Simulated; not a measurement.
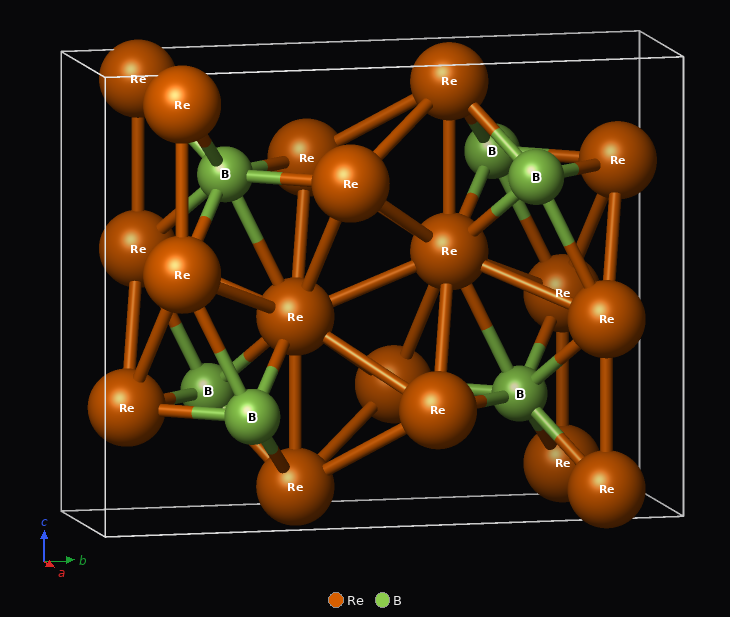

Drawn in the ball-and-stick manner and seen slightly off an axis. The edges of the conventional unit cell are marked. Cell: a = 2.88 Å, b = 9.33 Å, c = 7.27 Å, α = 90.00°, β = 90.00°, γ = 90.00°.

The structure was taken from a structure as deposited in the Crystallography Open Database. Earlier steps of the study, as a rule a relaxation of our own, may have changed the cell and positions, so they can lie some per cent off the listed ones. An electronic-structure calculation with the program was run on it.

Question: Summary of the structure:

Answer: Formula: Re3B. Symmetry: Cmcm (No. 63), base-centred orthorhombic lattice. There are 16 atoms in the cell: 12 Re, 4 B. Counting contacts within bonding distance, the coordination numbers are Re 10 to 11 (mean 10.7) and B 8. Some metal-metal contacts may not be counted.

Method: DFT PBEsol, scalar-relativistic, plane waves, PAW; a 420 eV plane-wave basis, k-points about 0.19 Å⁻¹ apart, Gaussian smearing of 0.1 eV, no spin polarisation.

Question: Is it conducting or gapped at this level?

Answer: No gap: in this calculation bands cross the Fermi level.

Question: Give the Bader charge of each element.

Answer: Re +0.16 e; B -0.49 e.

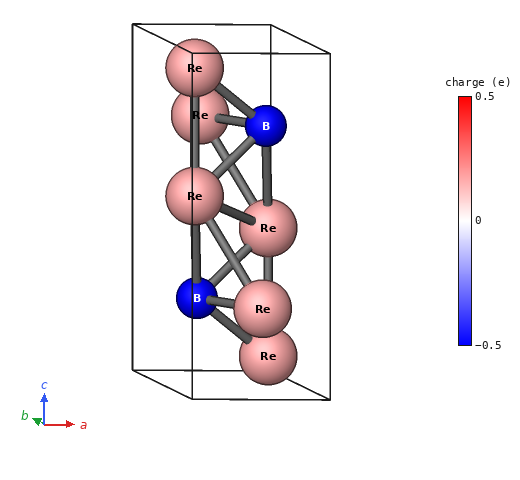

The atoms coloured by those charges. The run's cell of 8 atoms is drawn in a reduced setting, so axes and origin can differ from the first picture.

Question: Is the structure in equilibrium?

Answer: Yes. All forces vanish to within 0.01 eV/Å. The pressure is 0.0 GPa, close to zero.

Timing: a run of the PBEsol single point behind this (8 atoms in its input) took 2.7 min (wall time) on 2 threads of Arm Neoverse V2, with a peak memory of 1.7 GiB. Command: `dft run input.yaml --threads 2 --pin off --max-ram 5120MiB --backend cpu --events-out ev --progress --plain --runs-dir out`. The host was shared with other jobs. The program was a development build.
